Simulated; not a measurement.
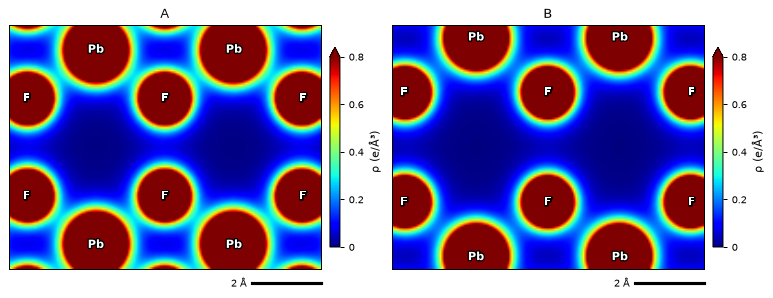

PbF2. The valence charge density (pseudo) of two cells that differ in size and shape, on the (11̄0) plane of each (indices in the axes of the calculation cell), at one length scale and on one colour scale: B has 18.9 Å³ an atom and A 15.4.

Method: DFT PBE, scalar-relativistic, plane waves, PAW.

In a PAW calculation such maps are meaningful between the atoms, not at the nuclei.

What changes from the larger cell to the smaller?

From the larger cell to the smaller, the shortest Pb–F contact goes from 2.64 to 2.47 Å, and the density at its midpoint from 0.22 to 0.31 e/Å³; the pressure goes from −2.9 to 15 GPa; the Kohn–Sham gap goes from 4.2 eV to 4.4 eV.

Timing: of two timed runs behind this (PBE single point; inputs of 3 atoms), the shorter needed 2 s of wall time and the longer 4 s, on one thread of Arm Neoverse V1. The hosts were shared with other jobs. The program was a development build.
